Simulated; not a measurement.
System: GaAs, space group P6_3mc (No. 186).

The given structure:
```yaml
crystal:
  lattice:
    - [4.04920, 0.00000, 0.00000]
    - [-2.02460, 3.50671, 0.00000]
    - [0.00000, 0.00000, 6.67298]
  atoms:
    - { symbol: Ga, position: [0.33333, 0.66667, 0.99991] }
    - { symbol: Ga, position: [0.66667, 0.33333, 0.49991] }
    - { symbol: As, position: [0.33333, 0.66667, 0.37409] }
    - { symbol: As, position: [0.66667, 0.33333, 0.87409] }
```

Calculation: homogeneous strain of a crystal along one Voigt pattern with engineering shear, fractional coordinates fixed, by plane-wave density functional theory with PAW datasets, free energies less that of the undisturbed cell, pressure positive in compression; scalar-relativistic. Level: PBE, no spin polarisation.

wave cutoff 420 eV; k mesh 12×12×6; occupations Gaussian; smearing width 0.03 eV; k shift (0, 0, 0) (mesh steps); start relaxed; strain pattern (0, 0, 1, 0, 0, 0) (xx yy zz yz xz xy with engineering shear).

What does the calculation give for the energy change, tensile stress summed over the strain pattern and pressure against strain? The strain takes the values −0.1000, −0.0750, −0.0500, −0.0250, 0.0000, 0.0250, 0.0500, 0.0750, 0.0875, 0.1000.

The energy rises on both sides of the starting structure, which is therefore the lowest of these points. The energy change is 166 meV/atom at strain −0.1000 and 82 meV/atom at 0.1000; the lowest computed point is at strain 0.0000 (0 meV/atom), in a single well. The tensile stress summed over the strain pattern rises from −26.5 GPa at strain −0.1000 to 9.3 GPa at 0.1000, and changes sign near 0.000. The pressure falls from 10.1 GPa at strain −0.1000 to −3.8 GPa at 0.1000, and changes sign near 0.001.

```tsv
strain	energy change (meV/atom)	tensile stress summed over the strain pattern (GPa)	pressure (GPa)
-0.1000	166	-26.5	10.1
-0.0750	85	-17.4	6.7
-0.0500	35	-10.2	3.9
-0.0250	8	-4.5	1.8
0.0000	0	0.0	0.0
0.0250	6	3.4	-1.3
0.0500	24	6.0	-2.4
0.0750	50	7.9	-3.2
0.0875	65	8.7	-3.5
0.1000	82	9.3	-3.8
```

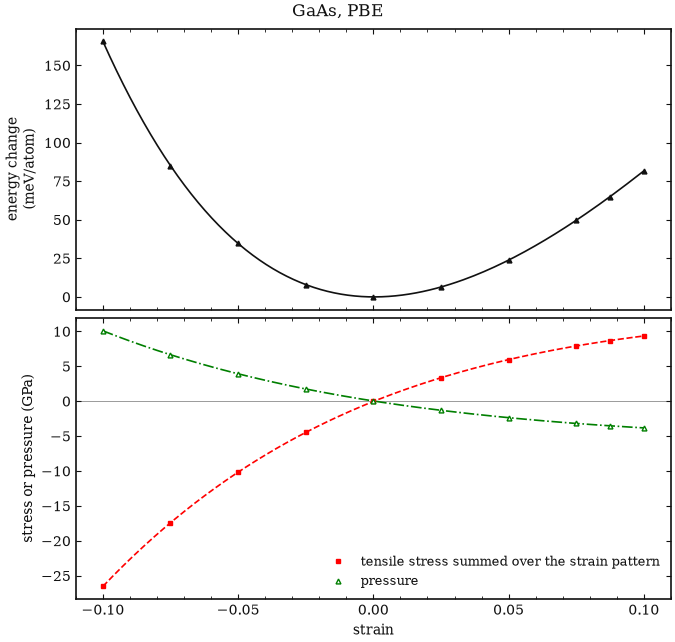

Limits of the calculation: gap closes along the scan on a mesh chosen for the insulator; narrow smearing for a metal.

Time and hardware: 10 of the runs behind this (PBE single point; inputs of 4 atoms) took 15 to 28 s of wall time each (median 18 s), on one thread of AMD EPYC 7R43 (Zen 3). Launch command: `dft run input.yaml --threads 1 --pin off --max-ram 2560MiB --backend cpu --events-out ev --progress --plain --runs-dir out`. The hosts were shared, and the program was a development build.
